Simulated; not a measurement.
**Run report: SiC$_{12}$, geometry relaxation (part 3 of 3)**

Continued. System: SiC$_{12}$ (slab, 13 atoms in the cell). Method: DFT PBE, scalar-relativistic, plane waves, PAW, PAW set soft_1, no spin polarisation; cutoff 420 eV, 6×3×1 k-mesh, Gaussian smearing of 0.1 eV. The structure derives from a Materials Project entry. The input holds or restrains some coordinates.

Geometry of the input (Å; fractional positions):
```
4.9327  0.0000  0.0000
-1.2332  8.7859  0.0000
0.0000  0.0000  20.2907
C  0.0197  0.0788  0.1971
C  0.5197  0.0788  0.1971
C  0.2746  0.0985  0.2312
C  0.7746  0.0985  0.2312
C  0.2845  0.1379  0.2992
C  0.7845  0.1379  0.2992
C  0.0393  0.1572  0.3324
C  0.5393  0.1572  0.3324
C  0.0497  0.1987  0.4035
C  0.5497  0.1987  0.4035
C  0.3041  0.2163  0.4332
C  0.8041  0.2163  0.4332
Si 0.6791  0.7163  0.4254
```

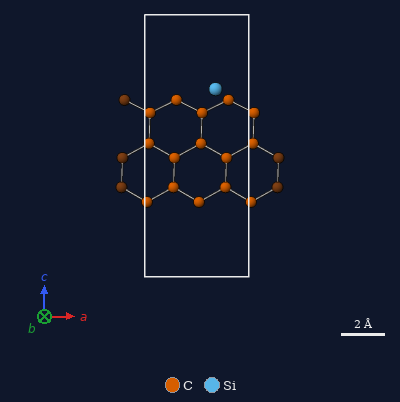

Fig. 1: The geometry at step 5 of the log (ball-and-stick view of the cell of the calculation, with the vacuum cut short, along the b axis; neighbours outside the cell are drawn fainter).

**Output, continued**
```
  k-point 2: bands = ["-22.2094", "-20.5042", "-19.3611", "-18.1789", "-17.8366", "-16.4657", "-15.6252", "-15.0101", "-13.7799", "-13.1720", "-11.4195", "-10.4865", "-10.1997", "-10.0862", "-10.0552", "-9.8245", "-8.8688", "-8.4916", "-7.4232", "-6.9042", "-6.5003", "-5.5659", "-4.2131", "-3.9565", "-3.7924", "-3.6631", "-3.5963", "-3.3150", "-3.2294", "-3.1140", "-2.8180", "-0.9932", "0.1710", "0.4733", "0.4935", "1.1044", "1.8791", "2.2706", "2.4135"]
  k-point 9: bands = ["-21.2480", "-21.2419", "-19.5766", "-19.5734", "-17.3239", "-17.3207", "-13.6687", "-13.6664", "-12.4173", "-12.4145", "-11.7652", "-11.7643", "-10.4067", "-10.2094", "-10.2061", "-9.4936", "-9.4898", "-9.0461", "-9.0404", "-7.3589", "-7.3529", "-5.3279", "-5.3227", "-3.9711", "-3.8010", "-3.7424", "-3.6872", "-3.6486", "-3.5299", "-3.3934", "-0.7114", "-0.7049", "1.6139", "1.7675", "1.8721", "1.9558", "2.0914", "2.5026", "2.5424"]
--- Relaxed structure (8 steps of the walk, 8 accepted, 0 SCFs on fresh bases) ---
  F+E_penalty+E_count = -3629.54429213 eV   max|allowed force component| = 6.605e-4 eV/Å
  atoms:
    - { symbol: C, position: [0.019700504499999997, 0.0788020181, 0.19713450869999996] }
    - { symbol: C, position: [0.5197005045, 0.0788020181, 0.19713450869999996] }
    - { symbol: C, position: [0.2746256306, 0.0985025226, 0.23117041709999997] }
    - { symbol: C, position: [0.7746256306000001, 0.0985025226, 0.23117041709999997] }
    - { symbol: C, position: [0.2844758829, 0.1379035317, 0.2992422339] }
    - { symbol: C, position: [0.7844758829000001, 0.1379035317, 0.2992422339] }
    - { symbol: C, position: [0.0392966974, 0.1571967136, 0.33240235169999993] }
    - { symbol: C, position: [0.5392966973999999, 0.1571967136, 0.33240235169999993] }
    - { symbol: C, position: [0.049676942599999996, 0.19872122679999998, 0.4035397394] }
    - { symbol: C, position: [0.5496769425999999, 0.19872122679999998, 0.4035397394] }
    - { symbol: C, position: [0.3040736089, 0.21631072969999998, 0.4332382874999999] }
    - { symbol: C, position: [0.8040736089, 0.21631072969999998, 0.4332382874999999] }
    - { symbol: Si, position: [0.6790736089, 0.7163107297, 0.47619266840941205] }
```

**Trajectory as extended XYZ (Å, eV, eV/Å), 8 frames, from step=1 to step=8**
```
13
Lattice="4.9327 0.0000 0.0000 -1.2332 8.7859 0.0000 0.0000 0.0000 20.2907" Properties=species:S:1:pos:R:3:forces:R:3 step=1 energy=-3629.51581
C     0.0000    0.6923    4.0000   -0.0026   0.4009   1.6465
C     2.4663    0.6923    4.0000    0.0023   0.4143   1.6443
C     1.2332    0.8654    4.6906    0.0044  -0.7956  -3.1660
C     3.6995    0.8654    4.6906   -0.0040  -0.7921  -3.1785
C     1.2332    1.2116    6.0718    0.0135   0.3634   1.4237
C     3.6995    1.2116    6.0718   -0.0148   0.3575   1.4251
C     0.0000    1.3811    6.7447    0.0178  -0.0056   0.0312
C     2.4663    1.3811    6.7447   -0.0157  -0.0453   0.0295
C     0.0000    1.7459    8.1881    0.0123  -0.0548  -0.2224
C     2.4663    1.7459    8.1881   -0.0122  -0.0965  -0.3654
C     1.2332    1.9005    8.7907    0.0484   0.1879   0.3146
C     3.6995    1.9005    8.7907   -0.0475   0.1431   0.3718
Si    2.4663    6.2934    8.6307   -0.0018  -0.0769   0.0463
13
Lattice="4.9327 0.0000 0.0000 -1.2332 8.7859 0.0000 0.0000 0.0000 20.2907" Properties=species:S:1:pos:R:3:forces:R:3 step=2 energy=-3629.51975
C     0.0000    0.6923    4.0000   -0.0024   0.4026   1.6521
C     2.4663    0.6923    4.0000    0.0021   0.4162   1.6495
C     1.2332    0.8654    4.6906    0.0050  -0.7972  -3.1707
C     3.6995    0.8654    4.6906   -0.0046  -0.7938  -3.1828
C     1.2332    1.2116    6.0718    0.0141   0.3629   1.4242
C     3.6995    1.2116    6.0718   -0.0155   0.3588   1.4260
C     0.0000    1.3811    6.7447    0.0165  -0.0048   0.0313
C     2.4663    1.3811    6.7447   -0.0146  -0.0444   0.0299
C     0.0000    1.7459    8.1881    0.0128  -0.0557  -0.2279
C     2.4663    1.7459    8.1881   -0.0127  -0.0996  -0.3757
C     1.2332    1.9005    8.7907    0.0512   0.1916   0.3199
C     3.6995    1.9005    8.7907   -0.0503   0.1452   0.3793
Si    2.4663    6.2934    8.7166   -0.0018  -0.0818   0.0450
13
Lattice="4.9327 0.0000 0.0000 -1.2332 8.7859 0.0000 0.0000 0.0000 20.2907" Properties=species:S:1:pos:R:3:forces:R:3 step=3 energy=-3629.52807
C     0.0000    0.6923    4.0000   -0.0018   0.4068   1.6655
C     2.4663    0.6923    4.0000    0.0016   0.4205   1.6630
C     1.2332    0.8654    4.6906    0.0054  -0.8007  -3.1811
C     3.6995    0.8654    4.6906   -0.0051  -0.7976  -3.1930
C     1.2332    1.2116    6.0718    0.0157   0.3618   1.4243
C     3.6995    1.2116    6.0718   -0.0169   0.3609   1.4277
C     0.0000    1.3811    6.7447    0.0144  -0.0032   0.0310
C     2.4663    1.3811    6.7447   -0.0126  -0.0420   0.0302
C     0.0000    1.7459    8.1881    0.0132  -0.0568  -0.2384
C     2.4663    1.7459    8.1881   -0.0131  -0.1052  -0.3957
C     1.2332    1.9005    8.7907    0.0566   0.1980   0.3313
C     3.6995    1.9005    8.7907   -0.0557   0.1487   0.3955
Si    2.4663    6.2934    8.9116   -0.0016  -0.0912   0.0398
13
Lattice="4.9327 0.0000 0.0000 -1.2332 8.7859 0.0000 0.0000 0.0000 20.2907" Properties=species:S:1:pos:R:3:forces:R:3 step=4 energy=-3629.53511
C     0.0000    0.6923    4.0000   -0.0013   0.4108   1.6782
C     2.4663    0.6923    4.0000    0.0012   0.4241   1.6757
C     1.2332    0.8654    4.6906    0.0057  -0.8038  -3.1909
C     3.6995    0.8654    4.6906   -0.0055  -0.8010  -3.2029
C     1.2332    1.2116    6.0718    0.0169   0.3612   1.4249
C     3.6995    1.2116    6.0718   -0.0181   0.3626   1.4296
C     0.0000    1.3811    6.7447    0.0128  -0.0016   0.0308
C     2.4663    1.3811    6.7447   -0.0112  -0.0390   0.0305
C     0.0000    1.7459    8.1881    0.0134  -0.0575  -0.2482
C     2.4663    1.7459    8.1881   -0.0133  -0.1092  -0.4120
C     1.2332    1.9005    8.7907    0.0609   0.2014   0.3422
C     3.6995    1.9005    8.7907   -0.0601   0.1502   0.4103
Si    2.4663    6.2934    9.1066   -0.0014  -0.0982   0.0319
13
Lattice="4.9327 0.0000 0.0000 -1.2332 8.7859 0.0000 0.0000 0.0000 20.2907" Properties=species:S:1:pos:R:3:forces:R:3 step=5 energy=-3629.54038
C     0.0000    0.6923    4.0000   -0.0010   0.4143   1.6899
C     2.4663    0.6923    4.0000    0.0009   0.4271   1.6874
C     1.2332    0.8654    4.6906    0.0060  -0.8065  -3.2003
C     3.6995    0.8654    4.6906   -0.0058  -0.8041  -3.2124
C     1.2332    1.2116    6.0718    0.0178   0.3609   1.4261
C     3.6995    1.2116    6.0718   -0.0189   0.3639   1.4321
C     0.0000    1.3811    6.7447    0.0116   0.0000   0.0306
C     2.4663    1.3811    6.7447   -0.0102  -0.0356   0.0307
C     0.0000    1.7459    8.1881    0.0134  -0.0576  -0.2564
C     2.4663    1.7459    8.1881   -0.0132  -0.1116  -0.4240
C     1.2332    1.9005    8.7907    0.0642   0.2019   0.3517
C     3.6995    1.9005    8.7907   -0.0634   0.1496   0.4230
Si    2.4663    6.2934    9.3016   -0.0011  -0.1023   0.0218
13
Lattice="4.9327 0.0000 0.0000 -1.2332 8.7859 0.0000 0.0000 0.0000 20.2907" Properties=species:S:1:pos:R:3:forces:R:3 step=6 energy=-3629.54038
C     0.0000    0.6923    4.0000   -0.0010   0.4143   1.6898
C     2.4663    0.6923    4.0000    0.0009   0.4271   1.6874
C     1.2332    0.8654    4.6906    0.0060  -0.8065  -3.2004
C     3.6995    0.8654    4.6906   -0.0059  -0.8041  -3.2125
C     1.2332    1.2116    6.0718    0.0178   0.3609   1.4261
C     3.6995    1.2116    6.0718   -0.0189   0.3640   1.4322
C     0.0000    1.3811    6.7447    0.0116   0.0000   0.0306
C     2.4663    1.3811    6.7447   -0.0102  -0.0356   0.0307
C     0.0000    1.7459    8.1881    0.0134  -0.0576  -0.2563
C     2.4663    1.7459    8.1881   -0.0133  -0.1116  -0.4239
C     1.2332    1.9005    8.7907    0.0642   0.2018   0.3516
C     3.6995    1.9005    8.7907   -0.0635   0.1496   0.4230
Si    2.4663    6.2934    9.3016   -0.0011  -0.1023   0.0218
13
Lattice="4.9327 0.0000 0.0000 -1.2332 8.7859 0.0000 0.0000 0.0000 20.2907" Properties=species:S:1:pos:R:3:forces:R:3 step=7 energy=-3629.54351
C     0.0000    0.6923    4.0000   -0.0008   0.4173   1.7003
C     2.4663    0.6923    4.0000    0.0008   0.4296   1.6980
C     1.2332    0.8654    4.6906    0.0061  -0.8088  -3.2092
C     3.6995    0.8654    4.6906   -0.0060  -0.8066  -3.2213
C     1.2332    1.2116    6.0718    0.0183   0.3610   1.4279
C     3.6995    1.2116    6.0718   -0.0194   0.3651   1.4351
C     0.0000    1.3811    6.7447    0.0107   0.0014   0.0302
C     2.4663    1.3811    6.7447   -0.0095  -0.0319   0.0306
C     0.0000    1.7459    8.1881    0.0132  -0.0573  -0.2624
C     2.4663    1.7459    8.1881   -0.0131  -0.1124  -0.4311
C     1.2332    1.9005    8.7907    0.0662   0.1993   0.3591
C     3.6995    1.9005    8.7907   -0.0656   0.1468   0.4331
Si    2.4663    6.2934    9.4966   -0.0009  -0.1035   0.0100
13
Lattice="4.9327 0.0000 0.0000 -1.2332 8.7859 0.0000 0.0000 0.0000 20.2907" Properties=species:S:1:pos:R:3:forces:R:3 step=8 energy=-3629.54429
C     0.0000    0.6923    4.0000   -0.0007   0.4195   1.7080
C     2.4663    0.6923    4.0000    0.0007   0.4312   1.7059
C     1.2332    0.8654    4.6906    0.0062  -0.8103  -3.2158
C     3.6995    0.8654    4.6906   -0.0062  -0.8083  -3.2280
C     1.2332    1.2116    6.0718    0.0185   0.3613   1.4297
C     3.6995    1.2116    6.0718   -0.0196   0.3659   1.4377
C     0.0000    1.3811    6.7447    0.0102   0.0025   0.0295
C     2.4663    1.3811    6.7447   -0.0090  -0.0288   0.0301
C     0.0000    1.7459    8.1881    0.0130  -0.0567  -0.2660
C     2.4663    1.7459    8.1881   -0.0128  -0.1118  -0.4335
C     1.2332    1.9005    8.7907    0.0670   0.1949   0.3636
C     3.6995    1.9005    8.7907   -0.0664   0.1428   0.4395
Si    2.4663    6.2934    9.6623   -0.0008  -0.1023  -0.0007
```

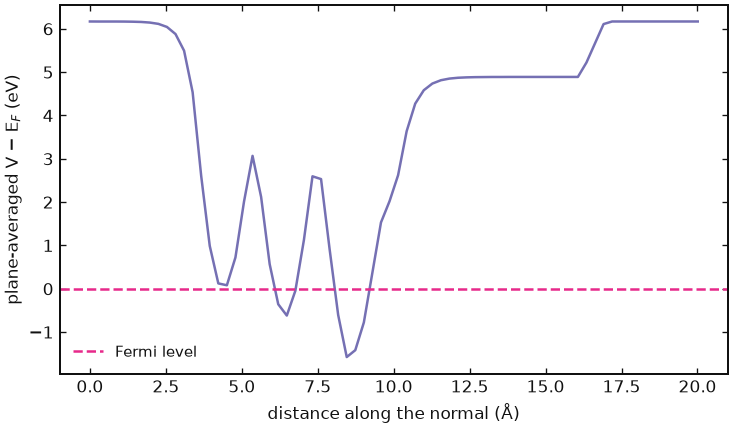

Fig. 2: Plane average of the electrostatic potential energy of an electron across the cell, from the Fermi level. The vacuum level lies 4.89 eV above the Fermi level on the upper side and 6.17 eV on the lower.

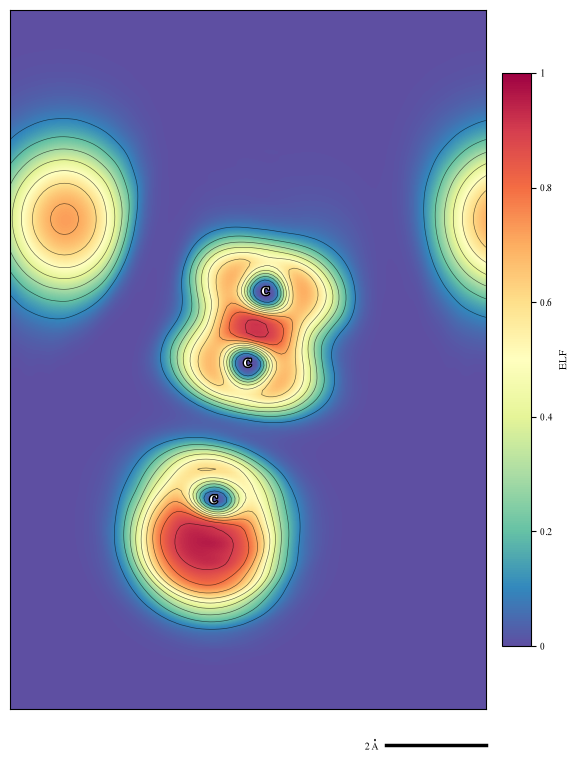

Fig. 3: Electron localisation function on the (100) plane of the calculation cell, a cut from vacuum to vacuum. The plotted fields are those of the smooth pseudo-waves, so they aren't physical inside the PAW spheres.

**Key numbers**

- outcome: converged under the restraints of the input
- electrons treated: 52
- free energy: −3629.5443 eV
- work function, top face: 4.89 eV
- work function, bottom face: 6.17 eV
- Fermi energy: −3.679 eV
- gap on the k-point mesh: none (metallic)
- final volume: 879.36 Å³
- work function (upper face): 4.89 eV
- largest force (length of the vector) at the end, held atoms and coordinates included: 3.328 eV/Å
- hardware: 4 threads of Arm Neoverse V2, 24 GiB of memory available, shared host
- wall time: 80 s (CPU time 5.2 min)
- peak memory: 1.2 GiB

**Remarks**

Warnings of the run: the exchange-correlation potential is rough where the density is thin.
